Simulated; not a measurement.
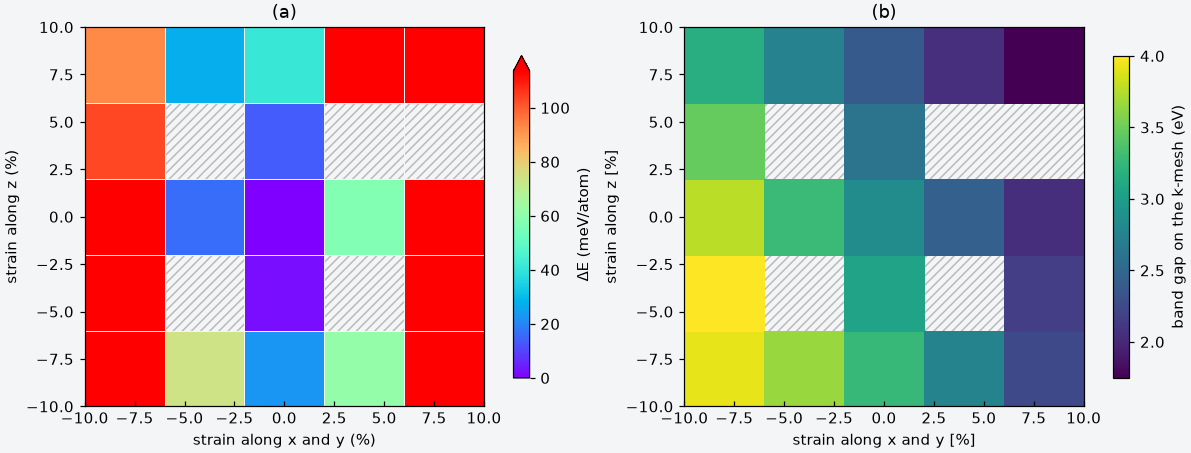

BaO (P4/nmm, No. 129; 4 atoms in the cell). 
- The cell is strained homogeneously, by one strain along x and y and another along z, with fractional coordinates fixed (x along [1 0 0], z along [0 0 1] of the conventional cell).
- First axis: strain along x and y. Second axis: strain along z.
- Grid: 5 × 5 points. At 5 points there is no value.
- Points are written as (first, second).
- Energies: meV/atom, counted from the lowest grid point.
- The reference cell is the one listed in the database, not relaxed at this level.
- All numbers below come from an electronic-structure code, DFT PBE, scalar-relativistic, plane waves, PAW. Settings: cutoff 420 eV, k-mesh 6×6×6, gaussian smearing 0.05 eV, no spin polarisation.

Panel (a) is the energy and panel (b) the computed band gap on the k-mesh on the same grid.

In the figure: one coloured cell a grid point, one colour for all values above the top of the scale, hatched blanks where no value was computed.

Q: How does the band gap on the k-mesh vary over the map, and what is it at the lowest grid point?

A: It runs from 1.75 eV at (8 %, 8 %) to 4.00 eV at (−8 %, −4 %). At the lowest grid point, (0 %, 0 %), it is 2.84 eV.

```csv
"strain along z ↓, strain along x and y →",−8,−4,0,4,8
8,3.17,2.74,2.38,2.05,1.75
4,3.47,–,2.61,–,–
0,3.76,3.28,2.84,2.43,2.04
−4,4.00,–,3.05,–,2.16
−8,3.92,3.66,3.26,2.75,2.25
```
